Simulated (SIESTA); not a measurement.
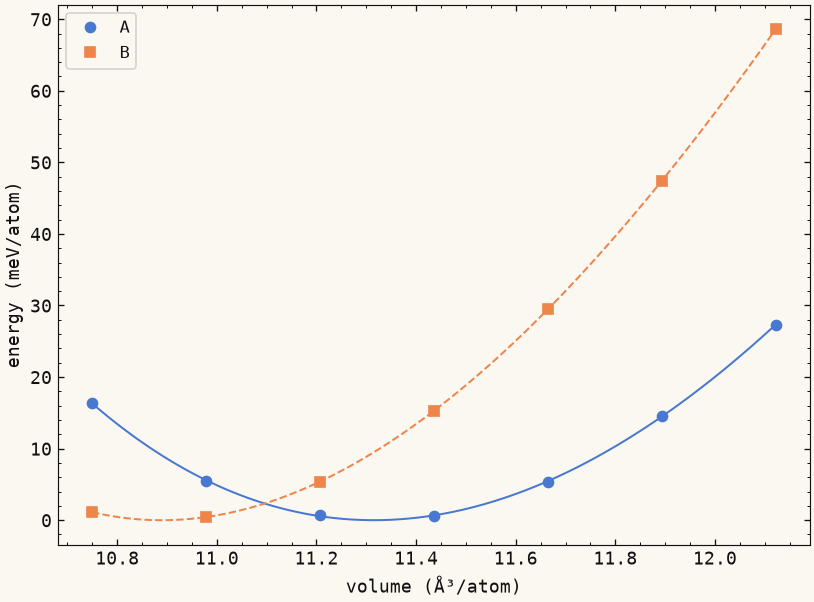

The figure compares two calculations of the energy against volume, each curve from its own zero. The first is for Cu, space group P6_3/mmc (No. 194).

The cell holds 2 atoms.

How it was computed, with SIESTA 5.4.2: DFT in numerical atomic orbitals with pseudopotentials, no spin polarisation; energies at scaled volumes of the given cell, shape and fractions fixed, counted from the fit's minimum, third-order Birch-Murnaghan fit. Level: LDA.

- k mesh: 12×12×7
- occupations: Fermi–Dirac
- smearing width: 0.05 eV
- potentials: PseudoDojo 0.4 standard, converted to PSML, two zetas on semicore shells
- program settings: basis DZP, mesh cutoff 800 Ry

In the second, the level changes from LDA to PBEsol.

### Which of A and B is the second calculation, and what did the change do?

A. The equilibrium volume rises from 10.89 to 11.31 Å³/atom (+3.9 %) and the bulk modulus falls from 198 to 170 GPa (−14 %).

For both, limits of the calculation: mulliken charges mean little with such far-reaching orbitals; short basis over semicore shells; the atomic fractions, and in a volume scan the shape, are frozen while scaling, which makes layered, chain and framework solids too stiff.

V0 and the bulk modulus come from third-order Birch–Murnaghan fits.

Wall times with 2 atoms in the input: PBEsol single point (7 runs), 34 to 41 s each; LDA single point (7 runs), 41 to 49 s each; PBEsol equation of state, 4.3 min; LDA equation of state, 5.1 min. They ran on one thread of Arm Neoverse V1 or Arm Neoverse V2. The times give a sense of scale, and aren't a controlled comparison. The hosts were shared with other jobs, which can slow a run.
